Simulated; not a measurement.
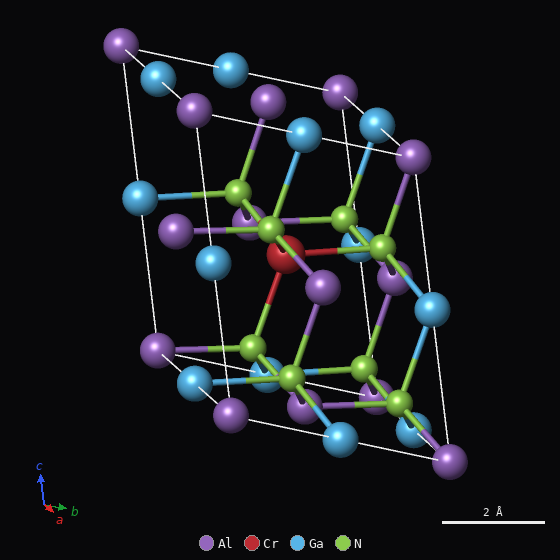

The image is a ball-and-stick drawing of a crystal, viewed slightly off an axis. The supercell is outlined; an atom on or near a face, edge or corner is repeated at each equivalent position. The host is AlGaN2, in a cell of 16 sites, and the cell is neutral.

**Spot the defect.**

Chromium on a gallium site (a substitutional impurity). It is bonded to four N in a tetrahedral arrangement at about 2.0 Å.

Method used: unnamed code, DFT PBE, scalar-relativistic, plane waves, PAW. It ran with a kinetic-energy cutoff of 420 eV, a 3×3×3 mesh of k-points, Gaussian smearing of 0.01 eV, collinear spins.

**Is there a net spin in the supercell?**

Yes, 3.0 μB in the cell.

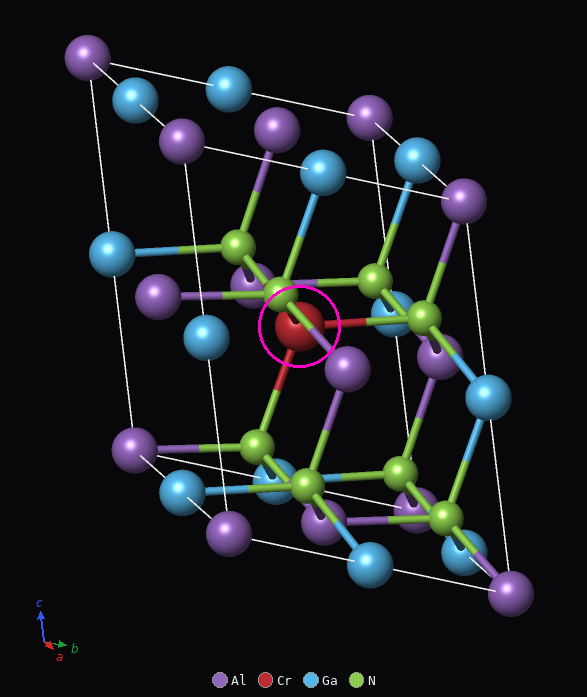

The same cell with a ring at the defect's site.

The atoms were relaxed in the host's cell with DFT PBE, scalar-relativistic, plane waves, PAW.

Run time: the PBE relaxation behind this (16 atoms in its input) took 25 s on 4 threads of Arm Neoverse V1, with a peak memory of 0.68 GiB. The machine was shared, and the program was a development build.
